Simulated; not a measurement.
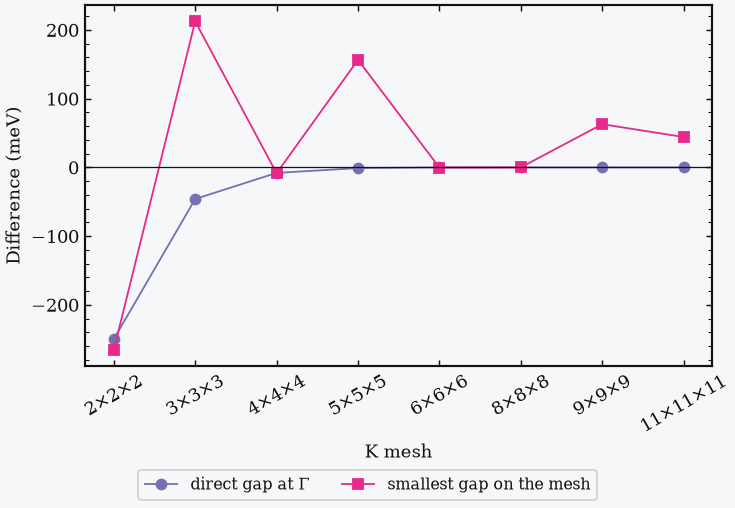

Gaps of BaTiO$_{3}$, space group P4mm, 5 atoms in the cell (a = 4.000 Å, c = 4.018 Å (tetragonal axes)) as the k mesh is raised, all else fixed. The plot shows differences from the last run, and for the smallest gap from the finest mesh that holds both band edges. The cell is at −9 GPa in LDA. Method: LDA, PseudoDojo standard (LDA files), no spin polarisation, no spin-orbit coupling, 1143 eV cutoff, Gaussian smearing of 0.1 eV.

How well are these gaps converged with the k mesh?

The direct gap at Γ starts −250 meV from the last run and stays within 10 meV of it from 4×4×4 on. The smallest gap needs the band edges (A and Γ) on the mesh. The meshes that have them give 1.504 eV (2×2×2), 1.761 eV (4×4×4), 1.769 eV (6×6×6) and 1.769 eV (8×8×8), the last being the best value; the others give 1.982 eV (3×3×3), 1.926 eV (5×5×5), 1.832 eV (9×9×9) and 1.813 eV (11×11×11).

```csv
k mesh,direct gap at Γ (eV),smallest gap on the mesh (eV)
2×2×2,1.778,1.504
3×3×3,1.982,1.982
4×4×4,2.020,1.761
5×5×5,2.027,1.926
6×6×6,2.028,1.769
8×8×8,2.028,1.769
9×9×9,2.028,1.832
11×11×11,2.028,1.813
```

LDA, GGA and most meta-GGA functionals understate gaps.

Cost: 8 timed runs behind this took 5.6 to 94 s of wall time each (median 23 s), on 2 threads of Intel Xeon at 2.5 GHz (Skylake/Cascade Lake). Launch command: `dft run input.yaml --threads 2 --pin off --max-ram 5632MiB --backend cpu --events-out ev --progress --plain --runs-dir out`. The hosts were shared, so the times are rough. The program was a development build.
